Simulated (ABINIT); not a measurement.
## Geometry relaxation, with input and output: ZnO (part 4 of 4)

Continued. System: ZnO (P6₃mc, 4 atoms in the cell). Method: Kohn-Sham DFT of a periodic cell, PBEsol, PseudoDojo NC SR PBEsol v0.4.1 standard, no spin polarisation (ABINIT 10.8.3); cutoff 1034.03 eV, 7×7×4 k-mesh, fermi-dirac of 0.05 eV. The structure derives from an entry of the Crystallography Open Database.

Geometry of the input (Å; fractional positions):
```
3.2493  0.0000  0.0000
-1.6247  2.8140  0.0000
0.0000  0.0000  5.2057
Zn 0.6667  0.3333  0.0000
Zn 0.3333  0.6667  0.5000
O  0.3333  0.6667  0.8790
O  0.6667  0.3333  0.3790
```

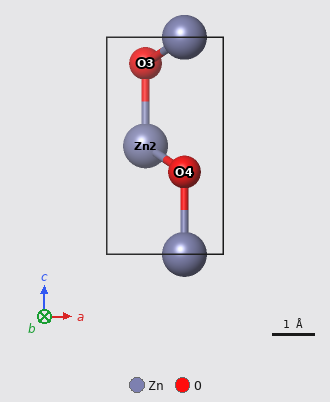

The geometry at step 4 of the log (ball-and-stick view of the cell of the calculation, along the b axis; atoms are numbered from 1 in the order of the input).

What the program printed, continued
```
 Cartesian coordinates (xcart) [bohr]
  3.04977417818330E+00  1.76078794273510E+00 -1.64567113914585E-03
  3.31123203265185E-11  3.52157588547021E+00  4.91587203427219E+00
  3.31123203265185E-11  3.52157588547021E+00  8.64674014760638E+00
  3.04977417818330E+00  1.76078794273510E+00  3.72922244219504E+00
 Reduced coordinates (xred)
  6.66666666666667E-01  3.33333333333333E-01 -1.67327423888573E-04
  3.33333333333333E-01  6.66666666666667E-01  4.99832672576111E-01
  3.33333333333333E-01  6.66666666666667E-01  8.79177327423889E-01
  6.66666666666667E-01  3.33333333333333E-01  3.79177327423889E-01
 Cartesian forces (fcart) [Ha/bohr]; max,rms= 4.59445E-05 2.65261E-05 (free atoms)
 -5.29739921551759E-28 -1.32533044066252E-27  4.59445485157549E-05
  1.76579973850586E-28 -1.01948495437622E-28  4.59445485157549E-05
  5.29739921551759E-28  5.09742477174827E-28 -4.59445485157549E-05
 -1.76579973850586E-28  9.17536458925314E-28 -4.59445485157549E-05
 Gradient of E wrt nuclear positions in reduced coordinates (gred)
  3.23117426778526E-27  5.38529044630878E-27 -4.51866261586710E-04
 -1.07705808926175E-27  1.07705808926175E-27 -4.51866261586710E-04
 -3.23117426778526E-27 -1.07705808926175E-27  4.51866261586710E-04
  1.07705808926175E-27 -5.38529044630877E-27  4.51866261586710E-04
 Scale of Primitive Cell (acell) [bohr]
  6.09954835633349E+00  6.09954835631636E+00  9.83503541082267E+00
 Real space primitive translations (rprimd) [bohr]
  6.09954835633349E+00  0.00000000000000E+00  0.00000000000000E+00
 -3.04977417811708E+00  5.28236382820531E+00  0.00000000000000E+00
  0.00000000000000E+00  0.00000000000000E+00  9.83503541082267E+00
 Unitary Cell Volume (ucvol) [Bohr^3]=  3.16885171451777E+02
 Angles (23,13,12)= [degrees]
  9.00000000000000E+01  9.00000000000000E+01  1.19999999999554E+02
 Lengths [Bohr]
  6.09954835633349E+00  6.09954835631636E+00  9.83503541082267E+00
 Stress tensor in cartesian coordinates (strten) [Ha/bohr^3]
  7.11690482518845E-07 -3.19448731892094E-13  0.00000000000000E+00
 -3.19448731892094E-13  7.11690368186690E-07  0.00000000000000E+00
  0.00000000000000E+00  0.00000000000000E+00  3.87999980012987E-07
 Total energy (etotal) [Ha]= -4.50856683764899E+02

 Difference of energy with previous step (new-old):
           Absolute (Ha)=-8.51367E-07
           Relative     =-1.88833E-09

--- Iteration: ( 8/50) Internal Cycle: (1/1)
--------------------------------------------------------------------------------

---SELF-CONSISTENT-FIELD CONVERGENCE--------------------------------------------

--- !BeginCycle
iteration_state: {dtset: 1, itime: 8, icycle: 1, }
solver: {iscf: 7, nstep: 80, nline: 4, wfoptalg: 0, }
tolerances: {tolvrs: 1.00E-12, }
...

     iter   Etot(hartree)      deltaE(h)  residm     vres2
 ETOT  1  -450.85666703818    -4.509E+02 3.935E-05 7.893E-02
 ETOT  2  -450.85667497454    -7.936E-06 2.109E-08 3.131E-02
 ETOT  3  -450.85668344153    -8.467E-06 2.582E-07 1.787E-03
 ETOT  4  -450.85668382536    -3.838E-07 1.309E-08 1.770E-04
 ETOT  5  -450.85668386531    -3.995E-08 1.074E-09 1.052E-05
 ETOT  6  -450.85668386753    -2.223E-09 2.948E-10 2.592E-07
 ETOT  7  -450.85668386758    -4.246E-11 1.930E-10 2.375E-09
 ETOT  8  -450.85668386758    -6.651E-12 1.899E-10 5.683E-11
 ETOT  9  -450.85668386759    -3.070E-12 1.291E-10 2.684E-12
 ETOT 10  -450.85668386757     1.154E-11 1.369E-10 1.143E-13

 At SCF step   10       vres2   =  1.14E-13 < tolvrs=  1.00E-12 =>converged.

 Cartesian components of stress tensor (hartree/bohr^3)
  sigma(1 1)=  1.43533588E-07  sigma(3 2)=  0.00000000E+00
  sigma(2 2)=  1.43533473E-07  sigma(3 1)=  0.00000000E+00
  sigma(3 3)=  6.45322424E-08  sigma(2 1)= -3.19513581E-13

--- !ResultsGS
iteration_state: {dtset: 1, itime: 8, icycle: 1, }
comment   : Summary of ground state results
lattice_vectors:
- [  6.0985526,   0.0000000,   0.0000000, ]
- [ -3.0492763,   5.2815015,   0.0000000, ]
- [  0.0000000,   0.0000000,   9.8371104, ]
lattice_lengths: [   6.09855,    6.09855,    9.83711, ]
lattice_angles: [ 90.000,  90.000, 120.000, ] # degrees, (23, 13, 12)
lattice_volume:   3.1684855E+02
convergence: {deltae:  1.154E-11, res2:  1.143E-13, residm:  1.369E-10, diffor: null, }
etotal    :  -4.50856684E+02
entropy   :   0.00000000E+00
fermie    :   1.67696939E-01
cartesian_stress_tensor: # hartree/bohr^3
- [  1.43533588E-07,  -3.19513581E-13,   0.00000000E+00, ]
- [ -3.19513581E-13,   1.43533473E-07,   0.00000000E+00, ]
- [  0.00000000E+00,   0.00000000E+00,   6.45322424E-08, ]
pressure_GPa:  -3.4481E-03
xred      :
- [  6.6667E-01,   3.3333E-01,  -8.3593E-05, Zn]
- [  3.3333E-01,   6.6667E-01,   4.9992E-01, Zn]
- [  3.3333E-01,   6.6667E-01,   8.7909E-01,  O]
- [  6.6667E-01,   3.3333E-01,   3.7909E-01,  O]
cartesian_forces: # hartree/bohr
- [ -2.64913207E-28,   3.05895423E-28,   1.16084128E-07, ]
- [  4.41522012E-28,   1.52947712E-27,   1.16084128E-07, ]
- [ -8.83044024E-29,  -1.22358169E-27,  -1.16084128E-07, ]
- [ -8.83044024E-29,  -6.11790846E-28,  -1.16084128E-07, ]
force_length_stats: {min:   1.16084128E-07, max:   1.16084128E-07, mean:   1.16084128E-07, }
...

 Integrated electronic density in atomic spheres:
 ------------------------------------------------
 Atom  Sphere_radius  Integrated_density
    1        2.00000         18.17216562
    2        2.00000         18.17216562
    3        2.00000          6.24606404
    4        2.00000          6.24606404

---OUTPUT-----------------------------------------------------------------------

 Cartesian coordinates (xcart) [bohr]
  3.04927630886634E+00  1.76050049775094E+00 -8.22309078812739E-04
  3.31063992107533E-11  3.52100099550188E+00  4.91773289409950E+00
  3.31063992107533E-11  3.52100099550188E+00  8.64774072737035E+00
  3.04927630886634E+00  1.76050049775094E+00  3.72918552419204E+00
 Reduced coordinates (xred)
  6.66666666666667E-01  3.33333333333333E-01 -8.35925434242735E-05
  3.33333333333333E-01  6.66666666666667E-01  4.99916407456576E-01
  3.33333333333333E-01  6.66666666666667E-01  8.79093592543424E-01
  6.66666666666667E-01  3.33333333333333E-01  3.79093592543424E-01
 Cartesian forces (fcart) [Ha/bohr]; max,rms= 1.16084E-07 6.70212E-08 (free atoms)
 -2.64913207308203E-28  3.05895423104532E-28  1.16084127964959E-07
  4.41522012180338E-28  1.52947711550605E-27  1.16084127964959E-07
 -8.83044024360676E-29 -1.22358169240733E-27 -1.16084127964960E-07
 -8.83044024360676E-29 -6.11790846203252E-28 -1.16084127964959E-07
 Gradient of E wrt nuclear positions in reduced coordinates (gred)
  1.61558713389263E-27 -2.42338070083895E-27 -1.14193238321693E-06
 -2.69264522315439E-27 -6.73161305788597E-27 -1.14193238321693E-06
  5.38529044630877E-28  6.19308401325509E-27  1.14193238321695E-06
  5.38529044630877E-28  2.96190974546983E-27  1.14193238321693E-06
 Scale of Primitive Cell (acell) [bohr]
  6.09855261769958E+00  6.09855261768245E+00  9.83711040635663E+00
 Real space primitive translations (rprimd) [bohr]
  6.09855261769958E+00  0.00000000000000E+00  0.00000000000000E+00
 -3.04927630880013E+00  5.28150149325282E+00  0.00000000000000E+00
  0.00000000000000E+00  0.00000000000000E+00  9.83711040635663E+00
 Unitary Cell Volume (ucvol) [Bohr^3]=  3.16848552800384E+02
 Angles (23,13,12)= [degrees]
  9.00000000000000E+01  9.00000000000000E+01  1.19999999999554E+02
 Lengths [Bohr]
  6.09855261769958E+00  6.09855261768245E+00  9.83711040635663E+00
 Stress tensor in cartesian coordinates (strten) [Ha/bohr^3]
  1.43533587723677E-07 -3.19513580532559E-13  0.00000000000000E+00
 -3.19513580532559E-13  1.43533473363766E-07  0.00000000000000E+00
  0.00000000000000E+00  0.00000000000000E+00  6.45322424316919E-08
 Total energy (etotal) [Ha]= -4.50856683867574E+02

 Difference of energy with previous step (new-old):
           Absolute (Ha)=-1.02675E-07
           Relative     =-2.27733E-10

 At Broyd/MD step   8, gradients are converged :
  max grad (force/stress) = 1.4353E-05 < tolmxf= 2.0000E-05 ha/bohr (free atoms)

================================================================================

 ----iterations are completed or convergence reached----

 Mean square residual over all n,k,spin=   18.440E-14; max=  13.688E-11
 reduced coordinates (array xred) for    4 atoms
       0.666666666667      0.333333333333     -0.000083592543
       0.333333333333      0.666666666667      0.499916407457
       0.333333333333      0.666666666667      0.879093592543
       0.666666666667      0.333333333333      0.379093592543
 rms dE/dt=  4.3138E-05; max dE/dt=  4.3082E-27; dE/dt below (all hartree)
    1       0.000000000000     -0.000000000000     -0.000075849775
    2      -0.000000000000     -0.000000000000     -0.000075849775
    3      -0.000000000000      0.000000000000     -0.000073565910
    4      -0.000000000000      0.000000000000     -0.000073565910

 cartesian coordinates (angstrom) at end:
    1      1.61360753130380     0.93161674256117    -0.00043514722453
    2      0.00000000001752     1.86323348512233     2.60235217510005
    3      0.00000000001752     1.86323348512233     4.57618731561758
    4      1.61360753130380     0.93161674256117     1.97339999329301

 cartesian forces (hartree/bohr) at end:
    1     -0.00000000000000     0.00000000000000     0.00000011608413
    2      0.00000000000000     0.00000000000000     0.00000011608413
    3     -0.00000000000000    -0.00000000000000    -0.00000011608413
    4     -0.00000000000000    -0.00000000000000    -0.00000011608413
 frms,max,avg= 6.7021203E-08 1.1608413E-07   0.000E+00  0.000E+00  7.594E-06 h/b

 cartesian forces (eV/Angstrom) at end:
    1     -0.00000000000000     0.00000000000000     0.00000596928587
    2      0.00000000000000     0.00000000000000     0.00000596928587
    3     -0.00000000000000    -0.00000000000000    -0.00000596928587
    4     -0.00000000000000    -0.00000000000000    -0.00000596928587
 frms,max,avg= 3.4463688E-06 5.9692859E-06   0.000E+00  0.000E+00  3.905E-04 e/A
 length scales=  6.098552617700  6.098552617682  9.837110406357 bohr
              =  3.227215062590  3.227215062581  5.205574644649 angstroms
 Fermi (or HOMO) energy (hartree) =   0.16770   Average Vxc (hartree)=  -0.42595
 Eigenvalues (hartree) for nkpt=  24  k points:
 kpt#   1, nband= 32, wtk=  0.00510, kpt=  0.0000  0.0000  0.0000 (reduced coord)
  -4.37304   -4.37303   -2.69525   -2.69513   -2.69510   -2.69510   -2.69508   -2.69508
  -0.51119   -0.48312   -0.06069   -0.06069   -0.05948   -0.05891   -0.05354   -0.05354
  -0.01642   -0.01642   -0.00841   -0.00841    0.00224    0.12277    0.12277    0.14912
   0.15248    0.15248    0.18090    0.34521    0.45213    0.62750    0.62750    0.66666
      occupation numbers for kpt#   1
   2.00000    2.00000    2.00000    2.00000    2.00000    2.00000    2.00000    2.00000
   2.00000    2.00000    2.00000    2.00000    2.00000    2.00000    2.00000    2.00000
   2.00000    2.00000    2.00000    2.00000    2.00000    2.00000    2.00000    1.99992
   1.99949    1.99949    0.00151    0.00000    0.00000    0.00000    0.00000    0.00000
 prteigrs : prtvol=0 or 1, do not print more k-points.

--- !EnergyTerms
iteration_state     : {dtset: 1, itime: 8, icycle: 1, }
comment             : Components of total free energy in Hartree
kinetic             :  2.07297054336249E+02
hartree             :  1.62095647629341E+02
xc                  : -5.28331701385776E+01
Ewald energy        : -2.54885426781624E+02
psp_core            :  1.07668594397651E+01
local_psp           : -4.21780217500584E+02
non_local_psp       : -1.01517430591246E+02
internal            : -4.50856683606677E+02
'-kT*entropy'       : -2.60896612408831E-07
total_energy        : -4.50856683867574E+02
total_energy_eV     : -1.22684353663027E+04
band_energy         : -5.15651125278810E+01
...

 rms coord change=  4.8262E-05   atom, delta coord (reduced):
     1        0.000000000000      0.000000000000     -0.000083592543
     2        0.000000000000      0.000000000000     -0.000083592543
     3        0.000000000000      0.000000000000      0.000083592543
     4        0.000000000000      0.000000000000      0.000083592543

 Cartesian components of stress tensor (hartree/bohr^3)
  sigma(1 1)=  1.43533588E-07  sigma(3 2)=  0.00000000E+00
  sigma(2 2)=  1.43533473E-07  sigma(3 1)=  0.00000000E+00
  sigma(3 3)=  6.45322424E-08  sigma(2 1)= -3.19513581E-13

-Cartesian components of stress tensor (GPa)         [Pressure= -3.4481E-03 GPa]
- sigma(1 1)=  4.22290395E-03  sigma(3 2)=  0.00000000E+00
- sigma(2 2)=  4.22290058E-03  sigma(3 1)=  0.00000000E+00
- sigma(3 3)=  1.89860412E-03  sigma(2 1)= -9.40041409E-09

== END DATASET(S) ==============================================================
================================================================================

 -outvars: echo values of variables after computation  --------
            acell      6.0985526177E+00  6.0985526177E+00  9.8371104064E+00 Bohr
           etotal     -4.5085668387E+02
            fcart     -2.6491320731E-28  3.0589542310E-28  1.1608412796E-07
                       4.4152201218E-28  1.5294771155E-27  1.1608412796E-07
                      -8.8304402436E-29 -1.2235816924E-27 -1.1608412796E-07
                      -8.8304402436E-29 -6.1179084620E-28 -1.1608412796E-07
            rprim      1.0000000000E+00  0.0000000000E+00  0.0000000000E+00
                      -4.9999999999E-01  8.6602540379E-01  0.0000000000E+00
                       0.0000000000E+00  0.0000000000E+00  1.0000000000E+00
           strten      1.4353358772E-07  1.4353347336E-07  6.4532242432E-08
                       0.0000000000E+00  0.0000000000E+00 -3.1951358053E-13
           xangst      1.6136075313E+00  9.3161674256E-01 -4.3514722453E-04
                       1.7519151986E-11  1.8632334851E+00  2.6023521751E+00
                       1.7519151986E-11  1.8632334851E+00  4.5761873156E+00
                       1.6136075313E+00  9.3161674256E-01  1.9733999933E+00
             xred      6.6666666667E-01  3.3333333333E-01 -8.3592543424E-05
                       3.3333333333E-01  6.6666666667E-01  4.9991640746E-01
                       3.3333333333E-01  6.6666666667E-01  8.7909359254E-01
                       6.6666666667E-01  3.3333333333E-01  3.7909359254E-01
 Calculation completed.
```

Trajectory as extended XYZ (Å, eV, eV/Å), 8 frames, from step=0 to step=7
```
4
Lattice="3.2493 0.0000 0.0000 -1.6247 2.8140 0.0000 0.0000 0.0000 5.2057" Properties=species:S:1:pos:R:3:forces:R:3 step=0 energy=-12268.43023
Zn    1.6247    0.9380    0.0000    0.0000   0.0000  -0.0620
Zn    0.0000    1.8760    2.6029    0.0000   0.0000  -0.0620
O     0.0000    1.8760    4.5759    0.0000   0.0000   0.0620
O     1.6247    0.9380    1.9730    0.0000   0.0000   0.0620
4
Lattice="3.2411 0.0000 0.0000 -1.6205 2.8069 0.0000 0.0000 0.0000 5.2010" Properties=species:S:1:pos:R:3:forces:R:3 step=1 energy=-12268.43352
Zn    1.6205    0.9356   -0.0006    0.0000   0.0000  -0.0416
Zn    0.0000    1.8712    2.5998    0.0000   0.0000  -0.0416
O     0.0000    1.8712    4.5723    0.0000   0.0000   0.0416
O     1.6205    0.9356    1.9719    0.0000   0.0000   0.0416
4
Lattice="3.2294 0.0000 0.0000 -1.6147 2.7968 0.0000 0.0000 0.0000 5.1988" Properties=species:S:1:pos:R:3:forces:R:3 step=2 energy=-12268.43522
Zn    1.6147    0.9323   -0.0038    0.0000   0.0000   0.0252
Zn    0.0000    1.8645    2.5956    0.0000   0.0000   0.0252
O     0.0000    1.8645    4.5736    0.0000   0.0000  -0.0252
O     1.6147    0.9323    1.9742    0.0000   0.0000  -0.0252
4
Lattice="3.2284 0.0000 0.0000 -1.6142 2.7959 0.0000 0.0000 0.0000 5.1976" Properties=species:S:1:pos:R:3:forces:R:3 step=3 energy=-12268.43530
Zn    1.6142    0.9320   -0.0012    0.0000   0.0000  -0.0072
Zn    0.0000    1.8639    2.5976    0.0000   0.0000  -0.0072
O     0.0000    1.8639    4.5699    0.0000   0.0000   0.0072
O     1.6142    0.9320    1.9711    0.0000   0.0000   0.0072
4
Lattice="3.2289 0.0000 0.0000 -1.6145 2.7963 0.0000 0.0000 0.0000 5.1989" Properties=species:S:1:pos:R:3:forces:R:3 step=4 energy=-12268.43533
Zn    1.6145    0.9321   -0.0017    0.0000   0.0000   0.0009
Zn    0.0000    1.8642    2.5977    0.0000   0.0000   0.0009
O     0.0000    1.8642    4.5716    0.0000   0.0000  -0.0009
O     1.6145    0.9321    1.9722    0.0000   0.0000  -0.0009
4
Lattice="3.2288 0.0000 0.0000 -1.6144 2.7962 0.0000 0.0000 0.0000 5.2002" Properties=species:S:1:pos:R:3:forces:R:3 step=5 energy=-12268.43534
Zn    1.6144    0.9321   -0.0016    0.0000   0.0000   0.0024
Zn    0.0000    1.8641    2.5984    0.0000   0.0000   0.0024
O     0.0000    1.8641    4.5727    0.0000   0.0000  -0.0024
O     1.6144    0.9321    1.9726    0.0000   0.0000  -0.0024
4
Lattice="3.2277 0.0000 0.0000 -1.6139 2.7953 0.0000 0.0000 0.0000 5.2045" Properties=species:S:1:pos:R:3:forces:R:3 step=6 energy=-12268.43536
Zn    1.6139    0.9318   -0.0009    0.0000   0.0000   0.0024
Zn    0.0000    1.8635    2.6014    0.0000   0.0000   0.0024
O     0.0000    1.8635    4.5757    0.0000   0.0000  -0.0024
O     1.6139    0.9318    1.9734    0.0000   0.0000  -0.0024
4
Lattice="3.2272 0.0000 0.0000 -1.6136 2.7948 0.0000 0.0000 0.0000 5.2056" Properties=species:S:1:pos:R:3:forces:R:3 step=7 energy=-12268.43537
Zn    1.6136    0.9316   -0.0004    0.0000   0.0000   0.0000
Zn    0.0000    1.8632    2.6024    0.0000   0.0000   0.0000
O     0.0000    1.8632    4.5762    0.0000   0.0000   0.0000
O     1.6136    0.9316    1.9734    0.0000   0.0000   0.0000
```

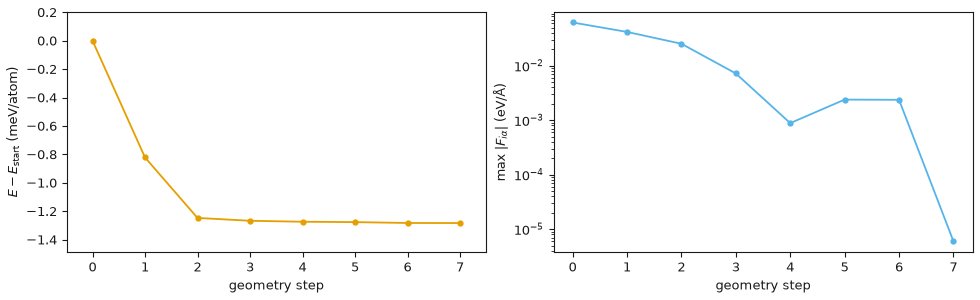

Progress of the relaxation, step by step (steps are counted from 0).

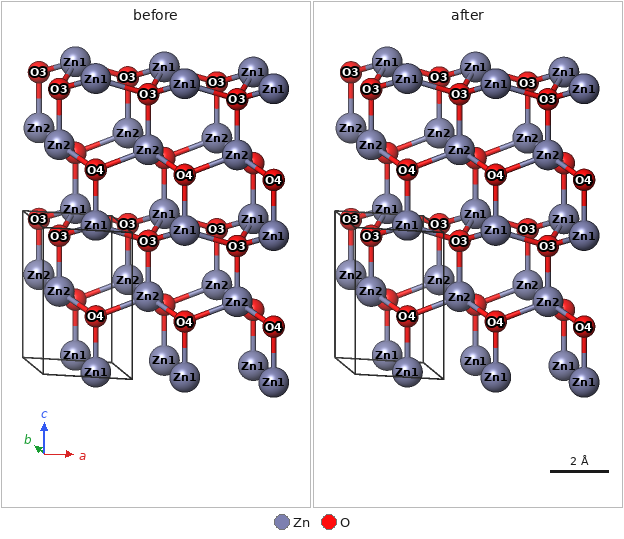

Before (left) and after (right) the relaxation, at one scale (ball-and-stick view of the cell of the calculation, repeated 3 × 2 × 2, seen slightly off an axis). The energy falls by 1.3 meV per atom in 7 geometry steps. Largest force component: 0.062 eV/Å at the start, under 0.0001 eV/Å at the end. The atoms keep their places relative to the cell (all moves are under 0.005 Å). Cell: a = b 3.249 → 3.227 Å (−0.7 %), c stays at 5.206 Å. Volume −1.4 %. Distances before and after: Zn1–O3 1.979 → 1.967 Å. The space group stays P6_3mc (No. 186). (Atoms are counted from 1 in the order of the input.)

Time and hardware: the PBEsol cell relaxation behind this (4 atoms in its input) took 15 min on one thread of Arm Neoverse V2. The command was `abinit run.abi > log 2>&1`. The host was shared with other jobs.
